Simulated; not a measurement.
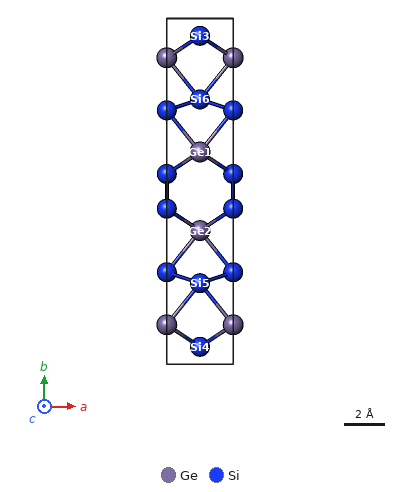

*The starting structure (ball-and-stick view of the cell 2 times as large as that of the calculation, set on its symmetry axes, along the c axis; atoms are numbered from 1 in the order of the input).*

Near neighbours in the crystal (not all of them lie inside the picture): Ge has 6 Si at 2.65 to 2.71 Å; Si has 4 Ge at 2.65 Å and 2 Si at 2.46 Å; Si has 2 Ge at 2.71 Å and 4 Si at 2.47 Å.

## GeSi$_{2}$: geometry relaxation (part 1 of 2)

The run: geometry relaxation of GeSi$_{2}$ (Cmcm, 6 atoms in the cell). Method and program: DFT PBEsol, scalar-relativistic, plane waves, PAW, no spin polarisation.

The structure was made by swapping elements on the sites of another compound; it need not be a known phase. It belongs to a series of runs on one base structure; here: Ti -> Ge on all its sites, cell and atoms relaxed. Figures and captions count atoms from 1; the log counts them from 0 in places.

### Output
```
basis.fft_grid_basis auto: the FFT boxes are laid along the combinations [[1, 1, 0], [0, 1, 0], [0, 0, 1]] of the cell's own vectors, 3.376, 8.948 and 3.421 Å long. The dense box has 24×60×24 points. Along the cell's own vectors, as sized, it would have 60×60×24, 2.50 times as many. Of the 8 symmetry operations that the crystal satisfies within crystal.symmetry.tolerance (time reversal apart; of a slab, those that keep its plane) the dense box along the cell's own vectors carries 8, and the one as laid loses 4 of those. basis.fft_grid_basis: typed keeps the cell's own vectors: state it where this run's energies or levels are differenced outside the engine with another run's, or held beside a run that keeps those vectors.
Engine: dft, aarch64-unknown-linux-gnu
Pseudopotentials: kind: paw
Pseudopotential: Ge, paw, valence charge 14, recommended cutoff 420 eV (normal), Ge.paw
Pseudopotential: Si, paw, valence charge 4, recommended cutoff 420 eV (normal), Si.paw
Functional definition: PBEsol
  exchange = pbesol_x
  correlation = pbesol_c
Crystal: 6 atoms, lattice volume = 101.484 Å³
Basis set: ecut = 420 eV, 1975 PW (Γ), FFT grids on a1+a2, a2, a3, exchange–correlation on 48×120×48 points (8 copies of the dense FFT grid, shifted against one another)
Bands: 28, of which v1, the nominal top of the filled ones, is band 22 counted from 1 (21 counted from 0)
Symmetry: 8 space group operations
Space group: Cmcm (ITA 63), of the structure as read, at distance tolerance 4.7e-5 Å
k-points: 186 of 1000
Non-local potential: Ge, projectors of the file, l = 0: 2, l = 1: 2, l = 2: 3, l = 3: 1
Non-local potential: Si, projectors of the file, l = 0: 2, l = 1: 2, l = 2: 2
PAW form: soft (Blöchl's): semilocal exchange-correlation on the pseudo side does not see the compensation charge
PAW frozen core: Ge, regenerated for the run's functional, and the local potential with it (the file was generated under x = pbe(κ = 0.804, μ = 0.2195149727645171), c = pbe(β = 0.06672455060314922))
PAW frozen core: Si, regenerated for the run's functional, and the local potential with it (the file was generated under x = pbe(κ = 0.804, μ = 0.2195149727645171), c = pbe(β = 0.06672455060314922))
PAW one-centre angular grid: Ge, 590 points (default); XC on 64 Gauss nodes
PAW one-centre angular grid: Si, 110 points (default); XC on 64 Gauss nodes
Initial density: superposition of atomic densities (neutral atoms: chi_scale 0, normalization atom), corrected by the library's trained network
Initial wavefunctions: pseudopotential atomic-orbital guess
Functional: x = pbesol(κ = 0.804, μ = 0.12345679012345678), c = pbesol(β = 0.046)
SCF iter   1: F=—  HF=-10990.820069 eV  |F-HF|=—  |Δ(HF+E_count)|=         —  Δρ=3.44e-3  dr2=3.45e-2  ethr=1.77e-3  ⟨swp⟩=6.0  Hψ=23900  notcnv=0
preconditioner: auto → Kerker (q_TF=auto, 2.374 Å⁻¹)  [metal: Δε(μ)=0.006 eV  Ē_g=7.655 eV  σ=0.100 eV  W_gap=0.03  n_scr=24 (ndim 8)  ℏωp=18.1 eV  f_vac=0.000  D(μ)=3.05/eV (n_scr^D=24)]
SCF iter   2: F=—  HF=-10990.815927 eV  |F-HF|=—  |Δ(HF+E_count)|=   4.14e-3  Δρ=2.06e-3  dr2=1.03e-2  ethr=7.84e-5  ⟨swp⟩=1.0  Hψ=6696  notcnv=0  defer=1
SCF iter   3: F=—  HF=-10990.814750 eV  |F-HF|=—  |Δ(HF+E_count)|=   1.18e-3  Δρ=7.52e-4  dr2=3.06e-4  ethr=2.35e-5  ⟨swp⟩=2.0  Hψ=8896  notcnv=0  defer=1
SCF iter   4: F=—  HF=-10990.814355 eV  |F-HF|=—  |Δ(HF+E_count)|=   3.95e-4  Δρ=3.31e-4  dr2=7.53e-5  ethr=6.96e-7  ⟨swp⟩=2.1  Hψ=8659  notcnv=0  defer=1
SCF iter   5: F=—  HF=-10990.814367 eV  |F-HF|=—  |Δ(HF+E_count)|=   1.26e-5  Δρ=1.37e-4  dr2=1.27e-5  ethr=1.71e-7  ⟨swp⟩=2.0  Hψ=9015  notcnv=0  defer=1
SCF iter   6: F=—  HF=-10990.814355 eV  |F-HF|=—  |Δ(HF+E_count)|=   1.27e-5  Δρ=4.54e-5  dr2=1.53e-6  ethr=2.88e-8  ⟨swp⟩=2.4  Hψ=8420  notcnv=0  defer=1
SCF iter   7: F=—  HF=-10990.814354 eV  |F-HF|=—  |Δ(HF+E_count)|=   1.19e-6  Δρ=1.00e-5  dr2=5.69e-8  ethr=2.27e-10  ⟨swp⟩=6.1  Hψ=23910  notcnv=0
SCF iter   8: F=-10990.814353 eV  HF=-10990.814353 eV  |F-HF|=9.46e-10  |Δ(HF+E_count)|=   6.35e-8  Δρ=7.18e-7  dr2=8.10e-10  ethr=1.29e-10  ⟨swp⟩=4.0  Hψ=15806  notcnv=0
SCF 1 converged in 8 iterations: F = -10990.814353 eV  dr2 = 8.10e-10
  greatest PAW one-centre occupation: 0.998 electrons in one spin orbital (limit 2), on the Ge atom at site 1 (counted from 0), in its partial waves of l = 2
relax step   1: F+E_penalty+E_count = -10990.81435346 eV  Δ(F+E_penalty+E_count) = +0.000e0 eV  max|allowed force component| = 8.727e-2 eV/Å  Δτ_max = 0.0000 Å  P = +0.285 GPa  Ω = 101.484 Å³  (8 SCF iters, dr2 threshold 1.00e-7 eV, accepted)
Crystal: 6 atoms, lattice volume = 101.190 Å³
Initial density: handed on by an earlier stage of this run
Initial wavefunctions: those handed on with the density
iter 1 solved again at ethr=5.54e-6 eV; its pass at ethr=3.10e-3 eV (dr2=2.44e-3 eV) is discarded
SCF iter   1: F=—  HF=-10990.841773 eV  |F-HF|=—  |Δ(HF+E_count)|=         —  Δρ=1.46e-3  dr2=2.37e-3  ethr=5.54e-6  ⟨swp⟩=2.0  Hψ=30976  notcnv=0
preconditioner: auto → Kerker (q_TF=auto, 2.375 Å⁻¹)  [metal: Δε(μ)=0.026 eV  Ē_g=7.653 eV  σ=0.100 eV  W_gap=0.15  n_scr=24 (ndim 8)  ℏωp=18.1 eV  f_vac=0.000  D(μ)=2.79/eV (n_scr^D=20)]
SCF iter   2: F=—  HF=-10990.841529 eV  |F-HF|=—  |Δ(HF+E_count)|=   2.43e-4  Δρ=8.76e-4  dr2=7.54e-4  ethr=5.38e-6  ⟨swp⟩=1.0  Hψ=5208  notcnv=0
SCF iter   3: F=—  HF=-10990.841418 eV  |F-HF|=—  |Δ(HF+E_count)|=   1.12e-4  Δρ=9.60e-5  dr2=1.10e-5  ethr=1.71e-6  ⟨swp⟩=1.5  Hψ=6003  notcnv=0
SCF iter   4: F=—  HF=-10990.841426 eV  |F-HF|=—  |Δ(HF+E_count)|=   8.09e-6  Δρ=3.40e-5  dr2=1.12e-6  ethr=2.50e-8  ⟨swp⟩=2.1  Hψ=9215  notcnv=0
SCF iter   5: F=-10990.841425 eV  HF=-10990.841425 eV  |F-HF|=9.98e-8  |Δ(HF+E_count)|=   9.86e-7  Δρ=1.26e-5  dr2=2.27e-7  ethr=1.36e-9  ⟨swp⟩=5.5  Hψ=23265  notcnv=0
SCF 2 converged in 5 iterations: F = -10990.841425 eV  dr2 = 2.27e-7
relax step   2: F+E_penalty+E_count = -10990.84142458 eV  Δ(F+E_penalty+E_count) = -2.707e-2 eV  max|allowed force component| = 2.304e-2 eV/Å  Δτ_max = 0.0215 Å  P = +0.150 GPa  Ω = 101.190 Å³  energy of the carried Pulay correction = +5.376e-5 eV  (5 SCF iters, dr2 threshold 6.00e-7 eV, accepted)
Crystal: 6 atoms, lattice volume = 100.049 Å³
Basis set: ecut = 420 eV, 1933 PW (Γ), FFT grids on a1+a2, a2, a3, exchange–correlation on 48×120×48 points (8 copies of the dense FFT grid, shifted against one another)
iter 1 solved again at ethr=1.45e-5 eV; its pass at ethr=3.10e-3 eV (dr2=6.36e-3 eV) is discarded
SCF iter   1: F=—  HF=-10990.832882 eV  |F-HF|=—  |Δ(HF+E_count)|=         —  Δρ=2.65e-3  dr2=6.47e-3  ethr=1.45e-5  ⟨swp⟩=2.2  Hψ=31825  notcnv=0
preconditioner: auto → Kerker (q_TF=auto, 2.379 Å⁻¹)  [metal: Δε(μ)=0.012 eV  Ē_g=7.665 eV  σ=0.100 eV  W_gap=0.07  n_scr=24 (ndim 8)  ℏωp=18.2 eV  f_vac=0.000  D(μ)=2.57/eV (n_scr^D=18)]
SCF iter   2: F=—  HF=-10990.832018 eV  |F-HF|=—  |Δ(HF+E_count)|=   8.65e-4  Δρ=1.65e-3  dr2=2.62e-3  ethr=1.45e-5  ⟨swp⟩=1.0  Hψ=5208  notcnv=0
SCF iter   3: F=—  HF=-10990.831416 eV  |F-HF|=—  |Δ(HF+E_count)|=   6.02e-4  Δρ=1.55e-4  dr2=4.40e-5  ethr=5.95e-6  ⟨swp⟩=2.3  Hψ=6969  notcnv=0
SCF iter   4: F=—  HF=-10990.831421 eV  |F-HF|=—  |Δ(HF+E_count)|=   5.75e-6  Δρ=3.46e-5  dr2=2.11e-6  ethr=1.00e-7  ⟨swp⟩=1.9  Hψ=6507  notcnv=0
SCF iter   5: F=-10990.831421 eV  HF=-10990.831421 eV  |F-HF|=3.85e-7  |Δ(HF+E_count)|=   1.26e-7  Δρ=1.30e-5  dr2=1.57e-7  ethr=1.36e-9  ⟨swp⟩=5.9  Hψ=23560  notcnv=0
SCF 3 converged in 5 iterations: F = -10990.831421 eV  dr2 = 1.57e-7
relax step   3: F+E_penalty+E_count = -10990.83142081 eV  Δ(F+E_penalty+E_count) = +1.000e-2 eV  max|allowed force component| = 6.087e-2 eV/Å  Δτ_max = 0.0327 Å  P = +0.351 GPa  Ω = 100.049 Å³  energy of the carried Pulay correction = +2.642e-4 eV  (5 SCF iters, dr2 threshold 6.00e-7 eV, rejected (line search))
Crystal: 6 atoms, lattice volume = 101.046 Å³
Basis set: ecut = 420 eV, 1979 PW (Γ), FFT grids on a1+a2, a2, a3, exchange–correlation on 48×120×48 points (8 copies of the dense FFT grid, shifted against one another)
iter 1 solved again at ethr=5.08e-6 eV; its pass at ethr=3.10e-3 eV (dr2=2.24e-3 eV) is discarded
SCF iter   1: F=—  HF=-10990.849834 eV  |F-HF|=—  |Δ(HF+E_count)|=         —  Δρ=1.57e-3  dr2=2.28e-3  ethr=5.08e-6  ⟨swp⟩=2.1  Hψ=32488  notcnv=0
preconditioner: auto → Kerker (q_TF=auto, 2.375 Å⁻¹)  [metal: Δε(μ)=0.011 eV  Ē_g=7.641 eV  σ=0.100 eV  W_gap=0.06  n_scr=24 (ndim 8)  ℏωp=18.1 eV  f_vac=0.000  D(μ)=2.61/eV (n_scr^D=18)]
SCF iter   2: F=—  HF=-10990.849534 eV  |F-HF|=—  |Δ(HF+E_count)|=   3.00e-4  Δρ=9.78e-4  dr2=9.46e-4  ethr=5.08e-6  ⟨swp⟩=1.0  Hψ=5208  notcnv=0
SCF iter   3: F=—  HF=-10990.849318 eV  |F-HF|=—  |Δ(HF+E_count)|=   2.16e-4  Δρ=9.66e-5  dr2=1.41e-5  ethr=2.15e-6  ⟨swp⟩=2.4  Hψ=6982  notcnv=0
SCF iter   4: F=—  HF=-10990.849326 eV  |F-HF|=—  |Δ(HF+E_count)|=   8.55e-6  Δρ=3.56e-5  dr2=1.45e-6  ethr=3.21e-8  ⟨swp⟩=2.1  Hψ=9068  notcnv=0
SCF iter   5: F=—  HF=-10990.849327 eV  |F-HF|=—  |Δ(HF+E_count)|=   9.15e-7  Δρ=1.24e-5  dr2=2.46e-7  ethr=3.30e-9  ⟨swp⟩=2.0  Hψ=9221  notcnv=0
SCF iter   6: F=—  HF=-10990.849327 eV  |F-HF|=—  |Δ(HF+E_count)|=   5.27e-8  Δρ=3.98e-6  dr2=2.46e-8  ethr=5.58e-10  ⟨swp⟩=2.1  Hψ=9183  notcnv=0
SCF iter   7: F=—  HF=-10990.849327 eV  |F-HF|=—  |Δ(HF+E_count)|=   1.36e-9  Δρ=8.60e-7  dr2=1.12e-9  ethr=5.60e-11  ⟨swp⟩=2.8  Hψ=7930  notcnv=0
SCF iter   8: F=-10990.849327 eV  HF=-10990.849327 eV  |F-HF|=2.00e-11  |Δ(HF+E_count)|=  5.82e-11  Δρ=1.46e-7  dr2=4.28e-11  ethr=1.00e-12  ⟨swp⟩=4.1  Hψ=16563  notcnv=0
SCF 4 converged in 8 iterations: F = -10990.849327 eV  dr2 = 4.28e-11
relax step   4: F+E_penalty+E_count = -10990.84932706 eV  Δ(F+E_penalty+E_count) = -7.902e-3 eV  max|allowed force component| = 1.397e-2 eV/Å  Δτ_max = 0.0168 Å  P = -0.130 GPa  Ω = 101.046 Å³  energy of the carried Pulay correction = +8.015e-5 eV  (8 SCF iters, accepted)
Crystal: 6 atoms, lattice volume = 100.812 Å³
iter 1 solved again at ethr=5.30e-7 eV; its pass at ethr=3.10e-3 eV (dr2=2.33e-4 eV) is discarded
SCF iter   1: F=—  HF=-10990.849581 eV  |F-HF|=—  |Δ(HF+E_count)|=         —  Δρ=2.94e-4  dr2=2.35e-4  ethr=5.30e-7  ⟨swp⟩=2.0  Hψ=26962  notcnv=0
preconditioner: auto → Kerker (q_TF=auto, 2.376 Å⁻¹)  [metal: Δε(μ)=0.002 eV  Ē_g=7.651 eV  σ=0.100 eV  W_gap=0.01  n_scr=24 (ndim 8)  ℏωp=18.1 eV  f_vac=0.000  D(μ)=2.57/eV (n_scr^D=18)]
SCF iter   2: F=—  HF=-10990.849574 eV  |F-HF|=—  |Δ(HF+E_count)|=   6.40e-6  Δρ=1.70e-4  dr2=6.94e-5  ethr=5.30e-7  ⟨swp⟩=1.0  Hψ=5208  notcnv=0
SCF iter   3: F=—  HF=-10990.849565 eV  |F-HF|=—  |Δ(HF+E_count)|=   8.81e-6  Δρ=2.31e-5  dr2=5.56e-7  ethr=1.58e-7  ⟨swp⟩=1.8  Hψ=5507  notcnv=0
SCF iter   4: F=—  HF=-10990.849565 eV  |F-HF|=—  |Δ(HF+E_count)|=   4.31e-8  Δρ=1.20e-5  dr2=1.21e-7  ethr=5.90e-10  ⟨swp⟩=5.8  Hψ=22991  notcnv=0
SCF iter   5: F=-10990.849565 eV  HF=-10990.849565 eV  |F-HF|=4.81e-9  |Δ(HF+E_count)|=   1.49e-7  Δρ=3.49e-6  dr2=1.48e-8  ethr=2.75e-10  ⟨swp⟩=4.0  Hψ=16232  notcnv=0
SCF 5 converged in 5 iterations: F = -10990.849565 eV  dr2 = 1.48e-8
relax step   5: F+E_penalty+E_count = -10990.84956528 eV  Δ(F+E_penalty+E_count) = -2.382e-4 eV  max|allowed force component| = 2.511e-3 eV/Å  Δτ_max = 0.0047 Å  P = +0.074 GPa  Ω = 100.812 Å³  energy of the carried Pulay correction = +1.233e-4 eV  (5 SCF iters, dr2 threshold 2.60e-7 eV, accepted)
Crystal: 6 atoms, lattice volume = 100.912 Å³
iter 1 solved again at ethr=4.94e-8 eV; its pass at ethr=3.10e-3 eV (dr2=2.17e-5 eV) is discarded
SCF iter   1: F=—  HF=-10990.849666 eV  |F-HF|=—  |Δ(HF+E_count)|=         —  Δρ=1.36e-4  dr2=2.15e-5  ethr=4.94e-8  ⟨swp⟩=2.1  Hψ=26934  notcnv=0
preconditioner: auto → Kerker (q_TF=auto, 2.376 Å⁻¹)  [metal: Δε(μ)=0.002 eV  Ē_g=7.648 eV  σ=0.100 eV  W_gap=0.01  n_scr=24 (ndim 8)  ℏωp=18.1 eV  f_vac=0.000  D(μ)=2.62/eV (n_scr^D=18)]
SCF iter   2: F=—  HF=-10990.849676 eV  |F-HF|=—  |Δ(HF+E_count)|=   9.90e-6  Δρ=8.38e-5  dr2=7.56e-6  ethr=4.88e-8  ⟨swp⟩=1.0  Hψ=5208  notcnv=0
SCF iter   3: F=—  HF=-10990.849675 eV  |F-HF|=—  |Δ(HF+E_count)|=   1.23e-6  Δρ=9.55e-6  dr2=6.16e-8  ethr=1.72e-8  ⟨swp⟩=2.0  Hψ=6405  notcnv=0
SCF iter   4: F=-10990.849675 eV  HF=-10990.849675 eV  |F-HF|=1.75e-8  |Δ(HF+E_count)|=   3.48e-8  Δρ=4.04e-6  dr2=1.88e-8  ethr=1.25e-10  ⟨swp⟩=4.4  Hψ=19140  notcnv=0
SCF 6 converged in 4 iterations: F = -10990.849675 eV  dr2 = 1.88e-8
relax step   6: F+E_penalty+E_count = -10990.84967510 eV  Δ(F+E_penalty+E_count) = -1.098e-4 eV  max|allowed force component| = 2.413e-3 eV/Å  Δτ_max = 0.0017 Å  P = +0.009 GPa  Ω = 100.912 Å³  energy of the carried Pulay correction = +1.048e-4 eV  (4 SCF iters, dr2 threshold 5.50e-8 eV, accepted)
Initial wavefunctions: pseudopotential atomic-orbital guess (no wavefunctions were taken with the density)
iter 1 solved again at ethr=2.65e-7 eV; its pass at ethr=3.10e-3 eV (dr2=1.17e-4 eV) is discarded
SCF iter   1: F=—  HF=-10990.849602 eV  |F-HF|=—  |Δ(HF+E_count)|=         —  Δρ=6.10e-4  dr2=7.92e-6  ethr=2.65e-7  ⟨swp⟩=2.9  Hψ=35332  notcnv=0
preconditioner: auto → Kerker (q_TF=auto, 2.376 Å⁻¹)  [metal: Δε(μ)=0.016 eV  Ē_g=7.649 eV  σ=0.100 eV  W_gap=0.09  n_scr=24 (ndim 8)  ℏωp=18.1 eV  f_vac=0.000  D(μ)=2.62/eV (n_scr^D=18)]
SCF iter   2: F=—  HF=-10990.849731 eV  |F-HF|=—  |Δ(HF+E_count)|=   1.28e-4  Δρ=3.09e-4  dr2=2.04e-6  ethr=1.80e-8  ⟨swp⟩=1.0  Hψ=5213  notcnv=0
SCF iter   3: F=—  HF=-10990.849763 eV  |F-HF|=—  |Δ(HF+E_count)|=   3.20e-5  Δρ=1.04e-6  dr2=5.67e-10  ethr=4.64e-9  ⟨swp⟩=1.0  Hψ=5208  notcnv=0
SCF iter   4: F=-10990.849763 eV  HF=-10990.849763 eV  |F-HF|=2.06e-10  |Δ(HF+E_count)|=  9.22e-10  Δρ=5.70e-7  dr2=2.33e-10  ethr=1.00e-12  ⟨swp⟩=5.8  Hψ=21623  notcnv=0
SCF 7 converged in 4 iterations: F = -10990.849763 eV  dr2 = 2.33e-10
relax step   7: F+E_penalty+E_count = -10990.84976262 eV  Δ(F+E_penalty+E_count) = -8.753e-5 eV  max|allowed force component| = 2.375e-3 eV/Å  Δτ_max = 0.0000 Å  P = +0.012 GPa  Ω = 100.912 Å³  stress off target by 2.31e-2 GPa  SCF on the basis re-selected at this cell (its energy is not comparable with the rows above)  (4 SCF iters)
```

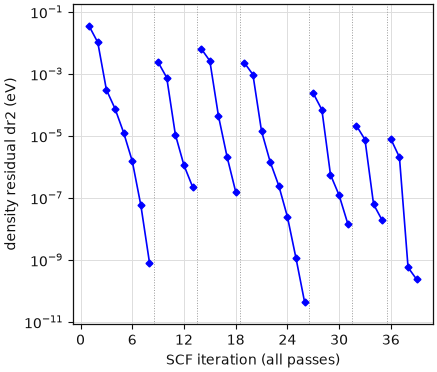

*Convergence of the self-consistent field: density residual dr2 against the SCF iteration. The dotted lines part the SCF passes of the relaxation: geometry steps, rejected trials and re-solves on a re-selected basis.*

The 7 passes take 4 to 8 iterations each, 39 in all.

Run time: the PBEsol cell relaxation behind this (6 atoms in its input) took 83 s of wall time on 2 threads of Arm Neoverse V2, with a peak memory of 0.67 GiB. Launch command: `dft run input.yaml --threads 2 --pin off --max-ram 5120MiB --backend cpu --events-out ev --progress --plain --runs-dir out`. The host was shared, so the time is rough. The program was a development build.
